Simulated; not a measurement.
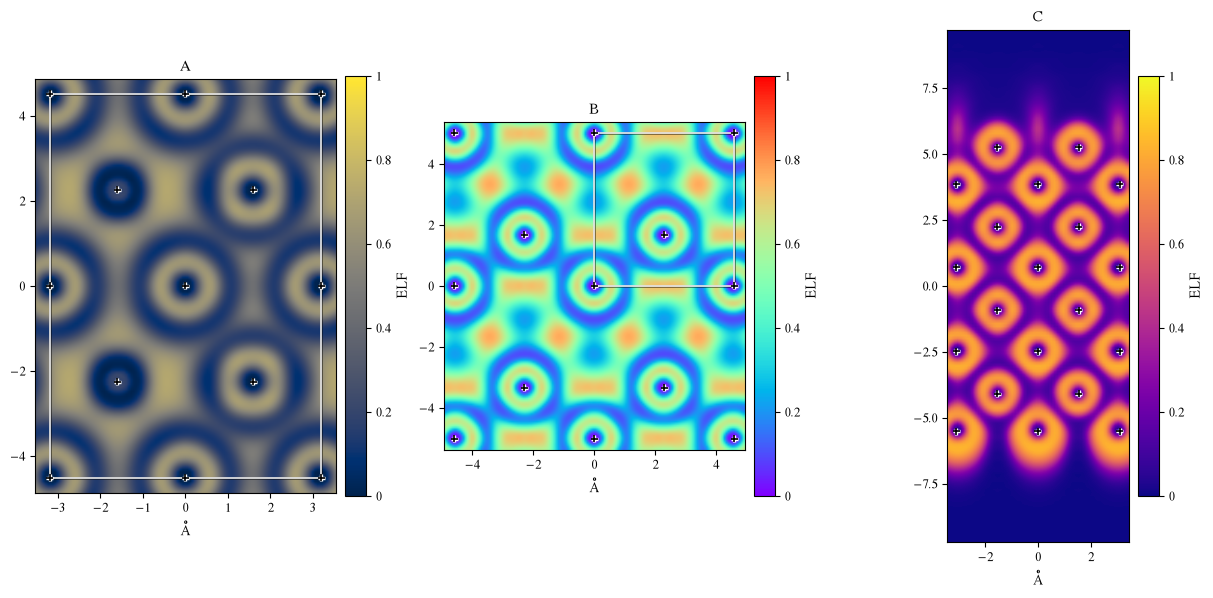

The ELF of 3 systems, each on a plane through atoms (crosses mark nuclei in the plane).

The calculation used DFT PBEsol, scalar-relativistic, plane waves, PAW.

System 1: Ti3Al, the (101) plane of the conventional cell. Space group Fm-3m; a cell that goes back to a database of computed crystals (as listed there, or changed since), not necessarily the ambient phase; spin-polarised.

System 2: NbN (slab), the (010) plane of the calculation cell, a cut from vacuum to vacuum. 

```yaml
crystal:
  lattice:
    - [3.09748, 0.00000, 0.00000]
    - [0.00000, 4.38050, 0.00000]
    - [0.00000, 0.00000, 25.84118]
  atoms:
    - { symbol: Nb, position: [0.50000, 0.00000, 0.29704] }
    - { symbol: N, position: [0.50000, 0.50000, 0.28668] }
    - { symbol: Nb, position: [0.00000, 0.50000, 0.34164] }
    - { symbol: N, position: [0.00000, 0.00000, 0.35119] }
    - { symbol: Nb, position: [0.50000, 0.00000, 0.41361] }
    - { symbol: N, position: [0.50000, 0.50000, 0.40429] }
    - { symbol: Nb, position: [0.00000, 0.50000, 0.46428] }
    - { symbol: N, position: [0.00000, 0.00000, 0.47298] }
    - { symbol: Nb, position: [0.50000, 0.00000, 0.53572] }
    - { symbol: N, position: [0.50000, 0.50000, 0.52702] }
    - { symbol: Nb, position: [0.00000, 0.50000, 0.58639] }
    - { symbol: N, position: [0.00000, 0.00000, 0.59571] }
    - { symbol: Nb, position: [0.50000, 0.00000, 0.65836] }
    - { symbol: N, position: [0.50000, 0.50000, 0.64881] }
    - { symbol: Nb, position: [0.00000, 0.50000, 0.70296] }
    - { symbol: N, position: [0.00000, 0.00000, 0.71332] }
```

System 3: Ti, the (110) plane of the conventional cell. Space group P6₃/mmc; computed without spin polarisation.

Q: Which map belongs to which system?

A: Panel A is system 1, Ti3Al: the plane holds Ti and Al. Ti–Al (2.76 Å): the ELF is about 0.30 at the midpoint. Panel B is system 3, Ti: the plane holds Ti. Ti–Ti (2.84 Å): the ELF is about 0.20 at the midpoint (no localised pair shows between them). Panel C is system 2, NbN: the plane holds N and Nb. Nb–N (2.10 Å): the ELF peaks at about 0.80 in the valence shell of N, 0.6 Å from its nucleus, and drops to about 0.25 between the two atoms: no localised pair shows between them.

Wall times: PBEsol cell relaxation (2 runs, 2 to 4 atoms), 20 s to 2 min each on one thread; PBEsol relaxation (16 atoms), 8.5 min on 2 threads. They ran on various Arm Neoverse and Intel Xeon processors. Launch command of the longest: `dft run input.yaml --threads 2 --pin off --max-ram 5120MiB --backend cpu --events-out ev --progress --plain --runs-dir out`. The times give a sense of scale, and aren't a controlled comparison. The hosts were shared, so the times are rough. The program was a development build.
